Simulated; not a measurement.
# Run report: TiNi, single-point calculation (part 1 of 3)

TiNi (Pm-3m, 2 atoms in the cell), computed with DFT, r2SCAN, all-electron LAPW, scalar-relativistic, spin-polarised.

The structure derives from a Materials Project entry. It belongs to a series of runs on one base structure; here: free moments, LAPW.

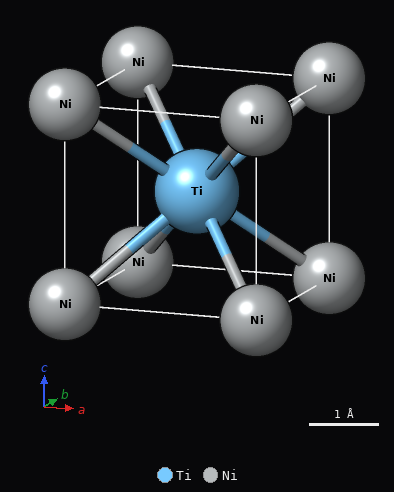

The input geometry (ball-and-stick view of the cell of the calculation, seen slightly off an axis). Near neighbours in the crystal (not all of them lie inside the picture): Ti has 8 Ni at 2.59 Å; Ni has 8 Ti at 2.59 Å.

## Key numbers

```csv
quantity,value
outcome,converged
space group (tolerance 0.01 Å),Pm-3m (221)
electrons in bands,30
free energy,−64628.9882 eV
Fermi energy,16.737 eV
net moment of the cell,0.00 μB
integrated absolute moment,0.00 μB
pressure,0.24 GPa
electronic character,metal
largest force (length of the vector),under 0.001 eV/Å
hardware,"1 thread of Arm Neoverse V1, 24 GiB of memory available, shared host"
wall time,5.6 min
peak memory,0.75 GiB
```

## Remarks

Warnings of the run: starting moments were lost or changed.

## The input
```yaml
crystal:
  lattice:
    - [2.98806613, 0.0, 0.0]
    - [0.0, 2.98806613, 0.0]
    - [0.0, 0.0, 2.98806613]
  atoms:
    - { symbol: Ti, position: [0.5, 0.5, 0.5], spin: 1.0 }
    - { symbol: Ni, position: [0.0, 0.0, 0.0], spin: 1.5 }
magnetization:
  spin_polarized: true
kpoints:
  mp_grid: { grid: [11, 11, 11] }
scf:
  occupations: { method: fermi_dirac, width: 0.05 }
  lower_state_search: "off"
hamiltonian:
  xc: r2scan
  pseudopotentials: { kind: all_electron, lapw: { basis_error: 0.001 } }
output:
  forces: true
  stress: true
  eigenvalues: false
  populations: true
  dos: { projected: true, de: 0.1, e_range: [-8, 5] }
```

Command:
```bash
dft run input.yaml --threads 1 --pin off --max-ram 3072MiB --backend cpu --events-out ev --progress --plain --runs-dir out
```

## Output
```
settings of this run that can trade accuracy for cost: output.eigenvalues: false. Do not mix this run's numbers with those of runs without the same settings; the input reference describes each key
Ti: projections on atomic orbitals take those of the free atom 1s2 2s2 2p6 3s2 3p6 3d2 4s2, of charge +0.00 (hamiltonian.pseudopotentials.projection_atoms)
Ni: projections on atomic orbitals take those of the free atom 1s2 2s2 2p6 3s2 3p6 3d8 4s2, of charge +0.00 (hamiltonian.pseudopotentials.projection_atoms)
LAPW: plane waves up to 8.567 Å⁻¹, error target 1.0e-3 eV per atom; small_component_spin mean_spin; Ti in spheres of 1.287 Å, 12 of its electrons in bands, Dirac shells []; Ni in spheres of 1.300 Å, 18 of its electrons in bands, Dirac shells [] (how accurate: hamiltonian.pseudopotentials.lapw.basis_error, Limitations)
Engine: dft, aarch64-unknown-linux-gnu
Pseudopotentials: kind: all_electron
Pseudopotential: Ti, LAPW, valence charge 12, lapw/all_electron/scalar/gaussian/Ti, Koelling and Harmon's equation, gaussian nucleus
Pseudopotential: Ni, LAPW, valence charge 18, lapw/all_electron/scalar/gaussian/Ni, Koelling and Harmon's equation, gaussian nucleus
Functional definition: r2SCAN
  parameter k0 = 0.174
  parameter k1 = 0.065
  parameter a1 = 4.9479
  exchange = r2scan_x(k0 = k0, k1 = k1, a1 = a1)
  correlation = r2scan_c
Crystal: 2 atoms, lattice volume = 26.679 Å³
Basis set: ecut = 279.63622744501384 eV, 257 PW (Γ), exchange–correlation at level 3
Bands: 21, of which v1, the nominal top of the filled ones, is band 15 counted from 1 (14 counted from 0)
Symmetry: 48 space group operations
Space group: Pm-3m (ITA 221), of the structure as read, at distance tolerance 3.0e-5 Å
Magnetic group: BNS 221.92 (UNI 1594), of the structure as read, at distance tolerance 3.0e-5 Å
k-points: 56 of 1331
Non-local potential: Ti, projectors of the file, none
Non-local potential: Ni, projectors of the file, none
Initial density: superposition of atomic densities (chi_scale 0.1, normalization cell)
Starting moments: Σ|m| = 2.5 μB on 2 of 2 sites
Initial wavefunctions: plane waves of lowest kinetic energy (no species holds an atomic orbital)
Functional: x = r2scan, c = r2scan; τ floored in thin density (d = 2e-4 eV/Å³)
iter 1 solved again at ethr=1.18e-2 eV; its pass at ethr=1.00e-1 eV (dr2=3.53e0 eV) is discarded
```
